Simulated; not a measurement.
**Run report: MoSe2, geometry relaxation (part 2 of 3)**

MoSe2 (slab, 12 atoms in the cell); DFT PBEsol, scalar-relativistic, plane waves, PAW, no spin polarisation; cutoff 420 eV, 8×4×1 k-mesh, Gaussian smearing of 0.05 eV. The structure derives from an entry of the Crystallography Open Database. It belongs to a series of runs on one base structure; here: (1 0 1) slab, atoms relaxed.

Geometry of the input (Å; fractional positions):
```
3.2721  0.0000  0.0000
-1.6360  6.6328  0.0000
0.0000  0.0000  24.5862
Mo 0.0408  0.0816  0.3050
Se 0.6750  0.3499  0.3334
Se 0.4268  0.8536  0.3527
Mo 0.5712  0.1424  0.4191
Se 0.2054  0.4108  0.4475
Se 0.9572  0.9145  0.4668
Mo 0.1016  0.2033  0.5332
Se 0.7358  0.4716  0.5616
Se 0.4877  0.9753  0.5809
Mo 0.6321  0.2641  0.6473
Se 0.2662  0.5325  0.6757
Se 0.0181  0.0362  0.6950
```

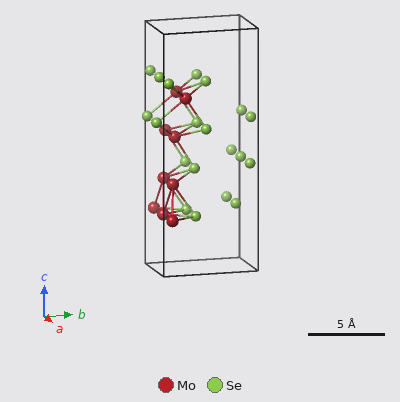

*The geometry at step 7 of the log (ball-and-stick view of the 2 × 1 repeat of the cell, with the vacuum cut short, seen slightly off an axis).*

The program's output, continued
```
SCF iter   1: F=—  HF=-62987.673396 eV  |F-HF|=—  |Δ(HF+E_count)|=         —  Δρ=9.46e-3  dr2=3.32e0  ethr=1.71e-3  p=-0.227 e·Å  D=-7.71e-2 V/Å  ΔV_dip=1.89 eV  dr2_dipole=2.11e0  V_vac-E_F(+/−)=5.60/3.70 eV  ⟨swp⟩=1.3  Hψ=6264  notcnv=0  defer=149
efield: sawtooth ramp at fractional position 0.9800 (handed on by an earlier solve), width 0.0400; the density the first Hamiltonian is built on has a dipole p = -0.227 e·Å; the dipole correction subtracts the counter field D = -7.71e-2 V/Å, which shifts the + side's vacuum level by +1.89 eV against the − side's; the planar-averaged density in the ramp window peaks in size at 7.9e-6 e/Å³
preconditioner: auto → LDOS  [metal: Δε(μ)=0.016 eV  Ē_g=7.862 eV  σ=0.050 eV  W_gap=0.18  n_scr=104 (ndim 8)  ℏωp=13.6 eV  f_vac=0.511  D(μ)=12.96/eV (n_scr^D=80)  β→1.0]
SCF iter   2: F=—  HF=-62987.620614 eV  |F-HF|=—  |Δ(HF+E_count)|=   5.28e-2  Δρ=3.32e-3  dr2=1.28e-1  ethr=1.71e-3  p=-0.187 e·Å  D=-6.34e-2 V/Å  ΔV_dip=1.56 eV  dr2_dipole=1.19e-2  V_vac-E_F(+/−)=5.43/3.87 eV  ⟨swp⟩=2.0  Hψ=2059  notcnv=0  defer=149
SCF iter   3: F=—  HF=-62987.615588 eV  |F-HF|=—  |Δ(HF+E_count)|=   5.03e-3  Δρ=2.53e-3  dr2=6.08e-2  ethr=6.95e-5  p=-0.183 e·Å  D=-6.22e-2 V/Å  ΔV_dip=1.53 eV  dr2_dipole=1.16e-2  V_vac-E_F(+/−)=5.45/3.92 eV  ⟨swp⟩=2.2  Hψ=3584  notcnv=0  defer=183
SCF iter   4: F=—  HF=-62987.607996 eV  |F-HF|=—  |Δ(HF+E_count)|=   7.59e-3  Δρ=7.77e-4  dr2=1.79e-2  ethr=3.30e-5  p=-0.178 e·Å  D=-6.03e-2 V/Å  ΔV_dip=1.48 eV  dr2_dipole=7.29e-3  V_vac-E_F(+/−)=5.44/3.96 eV  ⟨swp⟩=2.0  Hψ=2721  notcnv=0  defer=197
SCF iter   5: F=—  HF=-62987.607851 eV  |F-HF|=—  |Δ(HF+E_count)|=   1.45e-4  Δρ=4.17e-4  dr2=3.51e-3  ethr=9.73e-6  p=-0.173 e·Å  D=-5.86e-2 V/Å  ΔV_dip=1.44 eV  dr2_dipole=3.33e-4  V_vac-E_F(+/−)=5.44/4.00 eV  ⟨swp⟩=1.7  Hψ=1933  notcnv=0  defer=197
SCF iter   6: F=—  HF=-62987.607782 eV  |F-HF|=—  |Δ(HF+E_count)|=   6.87e-5  Δρ=1.93e-4  dr2=7.36e-4  ethr=1.91e-6  p=-0.170 e·Å  D=-5.75e-2 V/Å  ΔV_dip=1.41 eV  dr2_dipole=7.94e-7  V_vac-E_F(+/−)=5.44/4.03 eV  ⟨swp⟩=2.0  Hψ=2321  notcnv=0  defer=197
SCF iter   7: F=—  HF=-62987.607771 eV  |F-HF|=—  |Δ(HF+E_count)|=   1.13e-5  Δρ=8.90e-5  dr2=1.79e-4  ethr=4.00e-7  p=-0.168 e·Å  D=-5.71e-2 V/Å  ΔV_dip=1.40 eV  dr2_dipole=2.43e-5  V_vac-E_F(+/−)=5.44/4.04 eV  ⟨swp⟩=2.0  Hψ=2324  notcnv=0  defer=197
SCF iter   8: F=-62987.607758 eV  HF=-62987.607769 eV  |F-HF|=1.09e-5  |Δ(HF+E_count)|=   1.72e-6  Δρ=3.21e-5  dr2=1.56e-5  ethr=5.43e-8  p=-0.168 e·Å  D=-5.69e-2 V/Å  ΔV_dip=1.40 eV  dr2_dipole=1.32e-6  V_vac-E_F(+/−)=5.44/4.05 eV  ⟨swp⟩=20.8  Hψ=18999  notcnv=0
SCF 2 converged in 8 iterations: F = -62987.607758 eV  dr2 = 1.56e-5
[... from here on the iterations of each SCF are left out, up to the last one ...]
relax step   2: F+E_penalty+E_count = -62987.60775847 eV  Δ(F+E_penalty+E_count) = -2.017e-1 eV  max|allowed force component| = 5.033e-1 eV/Å  Δτ_max = 0.1947 Å  (8 SCF iters, dr2 threshold 1.00e-4 eV, accepted)
efield: sawtooth ramp at fractional position 0.9800 (handed on by an earlier solve), width 0.0400; the density the first Hamiltonian is built on has a dipole p = -0.168 e·Å; the dipole correction subtracts the counter field D = -5.69e-2 V/Å, which shifts the + side's vacuum level by +1.40 eV against the − side's; the planar-averaged density in the ramp window peaks in size at 9.4e-6 e/Å³
preconditioner: auto → LDOS  [metal: Δε(μ)=0.003 eV  Ē_g=7.850 eV  σ=0.050 eV  W_gap=0.03  n_scr=104 (ndim 8)  ℏωp=13.6 eV  f_vac=0.509  D(μ)=15.58/eV (n_scr^D=108)  β→1.0]
SCF 3 converged in 8 iterations: F = -62987.630677 eV  dr2 = 2.44e-6
  Residual-converged pass: ⟨swp⟩=1.0  Hψ=2070  notcnv=0  max |occ|·‖R‖ = 7.0e-9 eV (tolerance 1.0e-8 eV)  dr2=2.44e-6  dr2_onsite=3.09e-8  max |Δocc| = 3.7e-11
relax step   3: F+E_penalty+E_count = -62987.63067650 eV  Δ(F+E_penalty+E_count) = -2.292e-2 eV  max|allowed force component| = 1.182e-1 eV/Å  Δτ_max = 0.0360 Å  (8 SCF iters, dr2 threshold 1.58e-5 eV, accepted)
efield: sawtooth ramp at fractional position 0.9800 (handed on by an earlier solve), width 0.0400; the density the first Hamiltonian is built on has a dipole p = -0.168 e·Å; the dipole correction subtracts the counter field D = -5.69e-2 V/Å, which shifts the + side's vacuum level by +1.40 eV against the − side's; the planar-averaged density in the ramp window peaks in size at 1.0e-5 e/Å³
preconditioner: auto → LDOS  [metal: Δε(μ)=0.011 eV  Ē_g=7.848 eV  σ=0.050 eV  W_gap=0.12  n_scr=104 (ndim 8)  ℏωp=13.6 eV  f_vac=0.510  D(μ)=14.05/eV (n_scr^D=92)  β→1.0]
SCF 4 converged in 9 iterations: F = -62987.642906 eV  dr2 = 7.82e-7
  Residual-converged pass: ⟨swp⟩=1.0  Hψ=2070  notcnv=0  max |occ|·‖R‖ = 7.0e-9 eV (tolerance 1.0e-8 eV)  dr2=7.82e-7  dr2_onsite=7.51e-9  max |Δocc| = 3.4e-11
relax step   4: F+E_penalty+E_count = -62987.64290598 eV  Δ(F+E_penalty+E_count) = -1.223e-2 eV  max|allowed force component| = 3.200e-1 eV/Å  Δτ_max = 0.0453 Å  (9 SCF iters, dr2 threshold 8.73e-7 eV, accepted)
efield: sawtooth ramp at fractional position 0.9800 (handed on by an earlier solve), width 0.0400; the density the first Hamiltonian is built on has a dipole p = -0.166 e·Å; the dipole correction subtracts the counter field D = -5.62e-2 V/Å, which shifts the + side's vacuum level by +1.38 eV against the − side's; the planar-averaged density in the ramp window peaks in size at 9.2e-6 e/Å³
preconditioner: auto → LDOS  [metal: Δε(μ)=0.022 eV  Ē_g=7.848 eV  σ=0.050 eV  W_gap=0.24  n_scr=104 (ndim 8)  ℏωp=13.6 eV  f_vac=0.509  D(μ)=11.81/eV (n_scr^D=62)  β→1.0]
SCF 5 converged in 7 iterations: F = -62987.669313 eV  dr2 = 2.51e-6
relax step   5: F+E_penalty+E_count = -62987.66931335 eV  Δ(F+E_penalty+E_count) = -2.641e-2 eV  max|allowed force component| = 4.700e-1 eV/Å  Δτ_max = 0.0433 Å  (7 SCF iters, dr2 threshold 6.40e-6 eV, accepted)
efield: sawtooth ramp at fractional position 0.9800 (handed on by an earlier solve), width 0.0400; the density the first Hamiltonian is built on has a dipole p = -0.163 e·Å; the dipole correction subtracts the counter field D = -5.51e-2 V/Å, which shifts the + side's vacuum level by +1.36 eV against the − side's; the planar-averaged density in the ramp window peaks in size at 1.2e-5 e/Å³
preconditioner: auto → LDOS  [metal: Δε(μ)=0.017 eV  Ē_g=7.859 eV  σ=0.050 eV  W_gap=0.18  n_scr=104 (ndim 8)  ℏωp=13.6 eV  f_vac=0.512  D(μ)=10.44/eV (n_scr^D=40)  β→1.0]
SCF 6 converged in 5 iterations: F = -62987.699962 eV  dr2 = 5.14e-5
  Residual-converged pass: ⟨swp⟩=1.0  Hψ=2070  notcnv=0  max |occ|·‖R‖ = 7.0e-9 eV (tolerance 1.0e-8 eV)  dr2=5.14e-5  dr2_onsite=1.25e-6  max |Δocc| = 1.2e-11
relax step   6: F+E_penalty+E_count = -62987.69996245 eV  Δ(F+E_penalty+E_count) = -3.065e-2 eV  max|allowed force component| = 2.935e-1 eV/Å  Δτ_max = 0.1004 Å  (5 SCF iters, dr2 threshold 1.00e-4 eV, accepted)
efield: sawtooth ramp at fractional position 0.9800 (handed on by an earlier solve), width 0.0400; the density the first Hamiltonian is built on has a dipole p = -0.165 e·Å; the dipole correction subtracts the counter field D = -5.59e-2 V/Å, which shifts the + side's vacuum level by +1.38 eV against the − side's; the planar-averaged density in the ramp window peaks in size at 3.9e-6 e/Å³
preconditioner: auto → LDOS  [metal: Δε(μ)=0.031 eV  Ē_g=7.856 eV  σ=0.050 eV  W_gap=0.32  n_scr=104 (ndim 8)  ℏωp=13.6 eV  f_vac=0.510  D(μ)=8.42/eV (n_scr^D=34)  β→1.0]
SCF 7 converged in 6 iterations: F = -62987.704300 eV  dr2 = 4.04e-6
relax step   7: F+E_penalty+E_count = -62987.70430005 eV  Δ(F+E_penalty+E_count) = -4.338e-3 eV  max|allowed force component| = 3.723e-1 eV/Å  Δτ_max = 0.0894 Å  (6 SCF iters, dr2 threshold 3.36e-5 eV, accepted)
efield: sawtooth ramp at fractional position 0.9800 (handed on by an earlier solve), width 0.0400; the density the first Hamiltonian is built on has a dipole p = -0.168 e·Å; the dipole correction subtracts the counter field D = -5.71e-2 V/Å, which shifts the + side's vacuum level by +1.40 eV against the − side's; the planar-averaged density in the ramp window peaks in size at 7.6e-6 e/Å³
preconditioner: auto → LDOS  [metal: Δε(μ)=0.009 eV  Ē_g=7.857 eV  σ=0.050 eV  W_gap=0.10  n_scr=104 (ndim 8)  ℏωp=13.6 eV  f_vac=0.512  D(μ)=9.20/eV (n_scr^D=34)  β→1.0]
SCF 8 converged in 5 iterations: F = -62987.723730 eV  dr2 = 4.89e-5
  Residual-converged pass: ⟨swp⟩=1.0  Hψ=2070  notcnv=0  max |occ|·‖R‖ = 7.1e-9 eV (tolerance 1.0e-8 eV)  dr2=4.89e-5  dr2_onsite=1.27e-6  max |Δocc| = 3.4e-11
relax step   8: F+E_penalty+E_count = -62987.72372987 eV  Δ(F+E_penalty+E_count) = -1.943e-2 eV  max|allowed force component| = 1.321e-1 eV/Å  Δτ_max = 0.0366 Å  (5 SCF iters, dr2 threshold 5.40e-5 eV, accepted)
efield: sawtooth ramp at fractional position 0.9800 (handed on by an earlier solve), width 0.0400; the density the first Hamiltonian is built on has a dipole p = -0.164 e·Å; the dipole correction subtracts the counter field D = -5.57e-2 V/Å, which shifts the + side's vacuum level by +1.37 eV against the − side's; the planar-averaged density in the ramp window peaks in size at 6.0e-6 e/Å³
preconditioner: auto → LDOS  [metal: Δε(μ)=0.025 eV  Ē_g=7.853 eV  σ=0.050 eV  W_gap=0.27  n_scr=104 (ndim 8)  ℏωp=13.6 eV  f_vac=0.511  D(μ)=8.75/eV (n_scr^D=34)  β→1.0]
SCF 9 converged in 7 iterations: F = -62987.724994 eV  dr2 = 1.32e-6
relax step   9: F+E_penalty+E_count = -62987.72499449 eV  Δ(F+E_penalty+E_count) = -1.265e-3 eV  max|allowed force component| = 1.136e-1 eV/Å  Δτ_max = 0.0258 Å  (7 SCF iters, dr2 threshold 2.19e-6 eV, accepted)
efield: sawtooth ramp at fractional position 0.9800 (handed on by an earlier solve), width 0.0400; the density the first Hamiltonian is built on has a dipole p = -0.158 e·Å; the dipole correction subtracts the counter field D = -5.36e-2 V/Å, which shifts the + side's vacuum level by +1.32 eV against the − side's; the planar-averaged density in the ramp window peaks in size at 6.7e-6 e/Å³
preconditioner: auto → LDOS  [metal: Δε(μ)=0.006 eV  Ē_g=7.859 eV  σ=0.050 eV  W_gap=0.07  n_scr=104 (ndim 8)  ℏωp=13.6 eV  f_vac=0.511  D(μ)=9.05/eV (n_scr^D=34)  β→1.0]
SCF 10 converged in 5 iterations: F = -62987.726185 eV  dr2 = 1.56e-6
relax step  10: F+E_penalty+E_count = -62987.72618455 eV  Δ(F+E_penalty+E_count) = -1.190e-3 eV  max|allowed force component| = 1.458e-2 eV/Å  Δτ_max = 0.0099 Å  (5 SCF iters, dr2 threshold 1.62e-6 eV, accepted)
iter 1 solved again at ethr=8.44e-10 eV; its pass at ethr=3.10e-3 eV (dr2=1.55e-6 eV) is discarded
SCF iter   1: F=—  HF=-62987.726188 eV  |F-HF|=—  |Δ(HF+E_count)|=         —  Δρ=7.72e-6  dr2=1.55e-6  ethr=8.44e-10  p=-0.159 e·Å  D=-5.39e-2 V/Å  ΔV_dip=1.33 eV  dr2_dipole=1.07e-6  V_vac-E_F(+/−)=5.46/4.13 eV  ⟨swp⟩=1.0  Hψ=4752  notcnv=0
efield: sawtooth ramp at fractional position 0.9800 (handed on by an earlier solve), width 0.0400; the density the first Hamiltonian is built on has a dipole p = -0.159 e·Å; the dipole correction subtracts the counter field D = -5.39e-2 V/Å, which shifts the + side's vacuum level by +1.33 eV against the − side's; the planar-averaged density in the ramp window peaks in size at 6.7e-6 e/Å³
preconditioner: auto → LDOS  [metal: Δε(μ)=0.007 eV  Ē_g=7.858 eV  σ=0.050 eV  W_gap=0.08  n_scr=104 (ndim 8)  ℏωp=13.6 eV  f_vac=0.511  D(μ)=9.01/eV (n_scr^D=34)  β→1.0]
SCF iter   2: F=—  HF=-62987.726187 eV  |F-HF|=—  |Δ(HF+E_count)|=   1.62e-6  Δρ=6.10e-6  dr2=6.66e-7  ethr=8.43e-10  p=-0.159 e·Å  D=-5.40e-2 V/Å  ΔV_dip=1.33 eV  dr2_dipole=2.02e-7  V_vac-E_F(+/−)=5.46/4.13 eV  ⟨swp⟩=2.0  Hψ=2473  notcnv=0
SCF iter   3: F=—  HF=-62987.726187 eV  |F-HF|=—  |Δ(HF+E_count)|=   3.29e-8  Δρ=7.41e-6  dr2=6.78e-7  ethr=3.62e-10  p=-0.159 e·Å  D=-5.40e-2 V/Å  ΔV_dip=1.33 eV  dr2_dipole=8.07e-8  V_vac-E_F(+/−)=5.46/4.13 eV  ⟨swp⟩=2.0  Hψ=2663  notcnv=0
SCF iter   4: F=-62987.726187 eV  HF=-62987.726187 eV  |F-HF|=1.24e-9  |Δ(HF+E_count)|=   4.40e-8  Δρ=1.02e-6  dr2=1.69e-8  ethr=5.43e-11  p=-0.159 e·Å  D=-5.41e-2 V/Å  ΔV_dip=1.33 eV  dr2_dipole=4.02e-10  V_vac-E_F(+/−)=5.46/4.13 eV  ⟨swp⟩=11.4  Hψ=14284  notcnv=0
SCF 11 converged in 4 iterations: F = -62987.726187 eV  dr2 = 1.69e-8
relax step  11: F+E_penalty+E_count = -62987.72618656 eV  Δ(F+E_penalty+E_count) = -2.014e-6 eV  max|allowed force component| = 1.451e-2 eV/Å  Δτ_max = 0.0000 Å  (4 SCF iters, accepted)
WARN: The output density's exchange-correlation potential varies sharply where the density is thin. Do not read a vacuum level from v_tot or v_xc, or from such a field of the output density. On a cell that repeats whose density bears no net charge and no dipole along the vacuum's axis use v_es (v_loc + v_h of the components); under efield.dipole_correction with no amplitude use v_es + v_field, which holds any external_charges[].barrier, or the levels of the report's work_function block, which leave it out; under a non-zero efield.amplitude the vacuum is tilted and has no level; on a cell that repeats and bears such a dipole with no correction it is tilted too, and efield.dipole_correction with no amplitude gives each side of its ramp a level where efield: is served; in a cell that repeats whose density bears a net charge (total_charge, or a fill off its count) it is curved and has none; of a slab under crystal.periodic whose density bears no net charge use v_es, which has a level on each side, short of where the two are joined; of another it falls or rises all the way out and has none; of a slab beside external_charges read slab_vacuum_level instead, which it has where they leave it neutral. The grid or the basis barely resolves most such structure, and the values can differ between equally converged runs; as a rule a tighter scf.convergence.dr2_threshold does not remove it. Where the density itself ripples (under the LDA too) a higher basis.ecutwfc lessens it. The files hold the spikes' plane waves up to the density's cutoff. Files: v_tot_of_output_density and the like, and their columns of v_z.tsv (output.write_potential); v_xc_of_output_density and the like, and their columns of v_comp_z.tsv (output.write_potential_components). Measured: with its Gaussian average of σ = 0.25 Å subtracted twice, the exchange-correlation potential is over 0.1 eV at 3 of the grid points where the equally averaged density (valence and model cores) is under 1e-3 e/Å³, and 0.133 eV at the most among them, at an averaged density of 8.0e-9 e/Å³. See output.write_potential in the manual, Limitations
SCF converged after 4 iterations
Free energy (F): -62987.726187 eV
Harris-Foulkes:  -62987.726187 eV  (|F-HF|=1.24e-9)
Internal energy: -62987.714921 eV  (E = F + TS)
E sigma→0 (E₀):  -62987.720554 eV
Entropy (-TS):   -0.011266 eV (-0.939 meV/atom)
Fermi energy:    3.006177 eV
Dipole field:    D = -0.054045 V/Å  (p = -0.159371 e·Å, saw-weighted, corrected)
Work function:   Φ+ = 5.4594 eV   Φ− = 4.1306 eV
Levels:          The Fermi level and band energies are counted from a zero that moves with the ramp; work functions are not
--- Per-component energies (eV) ---
  E_band       = -4994.430281
  E_kinetic    = 2713.975520
  E_local      = -199543.213957  (includes V_loc(G=0)·N_el)
  E_nonlocal   = -4156.935962
  E_hartree    = 98265.237485
  E_xc         = -1555.142160
  E_vxc        = -1696.980562  (∫ρ·V_xc dr)
  E_paw        = -27520.479279  (= ΣΔE_a)
  E_vpaw       = 1157.664970  (= ΣTr[D̂ρ^β])
  E_aug_tail   = -0.004611  (compensation charges beyond the density's cutoff)
  E_efield     = 0.004307  (sawtooth field / dipole correction)
  E_vefield    = 0.624939  (∫n·V_field dr)
  E_ewald      = 68799.938937
  E_core_change = 8.904801  (= ΣΔE_core)
  E_smearing   = -0.011266  (= −TS)
  E_closure    = 0.000000  (closes the sum)
  Σ components = -62987.726187   (vs F -62987.726187, Δ=0.00e0)
--- Forces (eV/Å), atoms counted from 1 ---
  atom   1  Mo    -0.00019273     0.00706403     0.00971774
  atom   2  Se    -0.00064341    -0.00392895     0.00116169
  atom   3  Se     0.00090045    -0.01162512     0.00035988
  atom   4  Mo    -0.00143788     0.00430376    -0.00199649
  atom   5  Se     0.00009833     0.00493011    -0.00523664
  atom   6  Se     0.00070076     0.00008154     0.00408896
  atom   7  Mo     0.00118896    -0.00263225    -0.01451143
  atom   8  Se    -0.00162554     0.00056214    -0.00232701
  atom   9  Se     0.00224661    -0.00086404     0.00081580
  atom  10  Mo    -0.00050254     0.00841235     0.00237421
  atom  11  Se    -0.01004888    -0.00062458     0.00066395
  atom  12  Se     0.00931473    -0.00568571     0.00489799
  max |Σ_I F_I| component: 8.65e-6 eV/Å
--- Band table (eV; the first three rows and the last of 18) ---
```

Timing: the PBEsol relaxation behind this (12 atoms in its input) took 8.8 min (wall time) on 2 threads of Intel Xeon Platinum 8488C (Sapphire Rapids), with a peak memory of 1.5 GiB. Launch command: `dft run input.yaml --threads 2 --pin off --max-ram 5120MiB --backend cpu --events-out ev --progress --plain --runs-dir out`. The host was shared, and the program was a development build.
